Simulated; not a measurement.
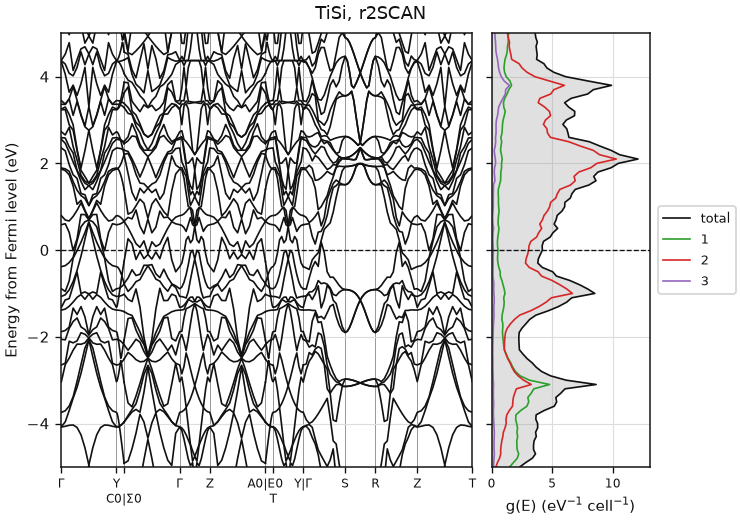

Band structure and density of states. Energies are counted from the Fermi level. The partial curves are projected on Löwdin-orthogonalised atomic shells.

The material is TiSi, space group Cmmm (No. 65), 8 atoms in the cell.

Method: DFT r2SCAN, scalar-relativistic, plane waves, PAW, no spin polarisation, 10×6×10 k mesh, Gaussian smearing of 0.1 eV.

### The numbered curves are projections. Which is which? The candidates: Si 3p, Si 3s, Ti 3d.

1 is Si 3p; 2 is Ti 3d; 3 is Si 3s.

### Is there a gap at the Fermi level?

A metal: bands cross the Fermi level along this path.

Time and hardware: the r2SCAN single point behind this (8 atoms in its input) needed 2.7 min (wall time) on 2 threads of Arm Neoverse V2, with a peak memory of 1.7 GiB. The host was shared, and the program was a development build.
